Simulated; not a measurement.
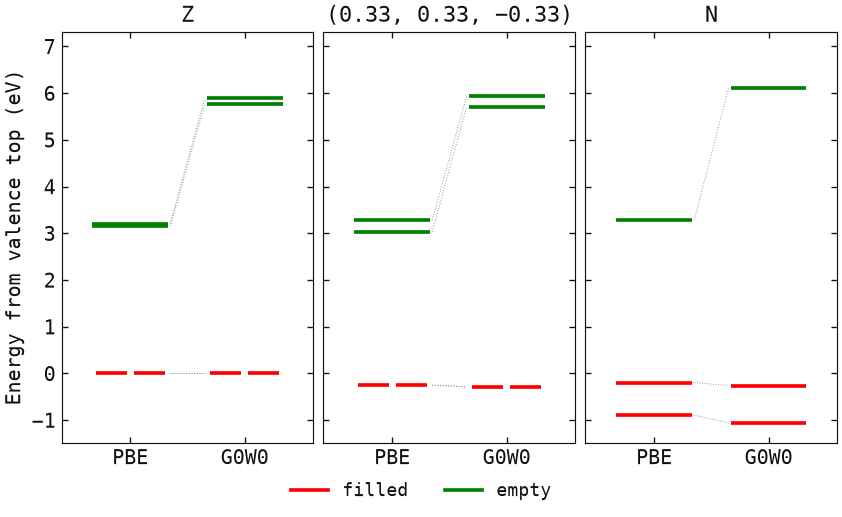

Levels at Z, (0.33, 0.33, −0.33) and N in PBE and in G0W0, each set counted from its own valence top. Only the states that were corrected are drawn, so degenerate partners can be missing. In reduced coordinates of the cell that was run, Z is (0.5, 0.5, −0.5) and N is (0, 0.5, 0).

System: CaO2, space group I4/mmm, 3 atoms in the primitive cell, relaxed with r2SCAN; a = 3.268 Å, c = 6.734 Å (tetragonal axes). Starting point: PBE, built-in PAW set, no spin polarisation, no spin-orbit coupling, 6×6×6 k mesh, 420 eV cutoff, fixed occupations. Many-body step: G0W0 with empty bands 107, screening cutoff 120 eV and frequency treatment contour deformation.

### By how much does the gap open?

Over the k points that were corrected, the smallest gap goes from 3.03 eV in PBE (Z to (0.33, 0.33, −0.33)) to 5.71 eV in G0W0 (Z to (0.33, 0.33, −0.33)), a change of +2.68 eV (+89 %).

### Is the correction a rigid shift of the empty levels?

Counted from the valence top, the lowest empty level moves by +2.61 eV at Z, +2.68 eV at (0.33, 0.33, −0.33) and +2.83 eV at N; over the 20 points that were corrected the shifts run from +2.61 to +2.96 eV: a spread of 0.35 eV on a mean of 2.82 eV, so one scissor shift describes this level only roughly. The top filled level also moves against the valence top, by −0.16 eV at (0.17, 0.33, 0.17).

### What are the quasiparticle weights at the band edges?

The quasiparticle weight (renormalisation factor) lies between 0.75 and 0.84 for the top filled and first empty levels.

| k point | PBE direct gap (eV) | G0W0 direct gap (eV) |
| --- | --- | --- |
| Z | 3.15 | 5.76 |
| (0.33, 0.33, −0.33) | 3.28 | 6.00 |
| N | 3.48 | 6.37 |

The k mesh is coarse (spacing up to 0.45 Å⁻¹), so the values aren't converged. The cell comes from a database of computed structures, and whether it is the stable form of this composition wasn't checked. Bands, cutoffs and mesh are finite, so these values aren't at the basis limit.

The run behind this (3 atoms in its input) took 79 s of wall time on 2 threads of Arm Neoverse V2, with a peak memory of 0.39 GiB. The command was `dft run input.yaml --threads 2 --pin off --max-ram 2211MiB --backend cpu --events-out ev --progress --plain --runs-dir out`. The host was shared, and the program was a development build.
